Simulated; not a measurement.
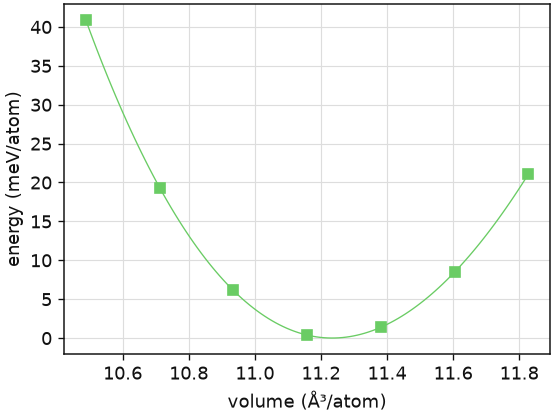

Plotted: energy against volume for ZrO₂, space group P4_2/nmc (No. 137).

The given structure:
```xyz
6
Lattice="3.5961 0.0000 0.0000 0.0000 3.5961 0.0000 0.0000 0.0000 5.1770" Properties=species:S:1:pos:R:3 pbc="T T T"
Zr    1.7980    1.7980    2.5885
Zr    0.0000    0.0000    0.0000
O     1.7980    0.0000    4.1261
O     1.7980    0.0000    1.5376
O     0.0000    1.7980    3.6394
O     0.0000    1.7980    1.0509
```

Calculation: plane-wave DFT, no spin polarisation; energies at scaled volumes of the given cell, shape and fractions fixed, counted from the fit's minimum, third-order Birch-Murnaghan fit. Level: PBE with D4.

| setting | value |
| --- | --- |
| k mesh | 7×7×5 |
| occupations | Fermi–Dirac |
| smearing width | 0.05 eV |
| potentials | built-in PAW |
| wave cutoff | 420 eV |
| density cutoff | 1680 eV |

This calculation gives: equilibrium volume 11.23 Å³/atom and bulk modulus 235 GPa.

Now the level changes from PBE with D4 to RPBE with D4. How do these quantities change?

The equilibrium volume hardly changes (11.23 and 11.24 Å³/atom) and the bulk modulus falls from 235 to 226 GPa (−3.8 %).

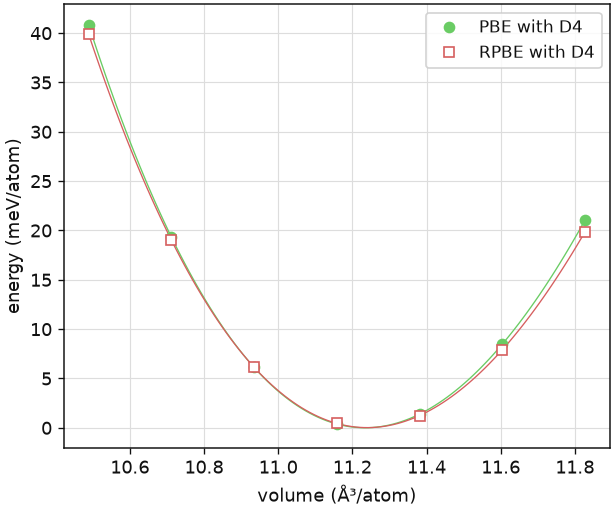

The two results together.

For PBE with D4, limits of the calculation: the atomic fractions, and in a volume scan the shape, are frozen while scaling, which makes layered, chain and framework solids too stiff.

For RPBE with D4, limits of the calculation: the functional was run on potentials made for another functional; the atomic fractions, and in a volume scan the shape, are frozen while scaling, which makes layered, chain and framework solids too stiff.

V0 and the bulk modulus come from third-order Birch–Murnaghan fits.

Wall-clock times with 6 atoms in the input: PBE+D4 single point (7 runs), 1.7 to 2 s each; RPBE+D4 single point (7 runs), 1.9 to 2.7 s each; PBE+D4 equation of state, 13 s; RPBE+D4 equation of state, 16 s. They ran on 2 threads of AMD EPYC 7R43 (Zen 3). The times give a sense of scale, and aren't a controlled comparison. The hosts were shared with other jobs. The program was a development build.
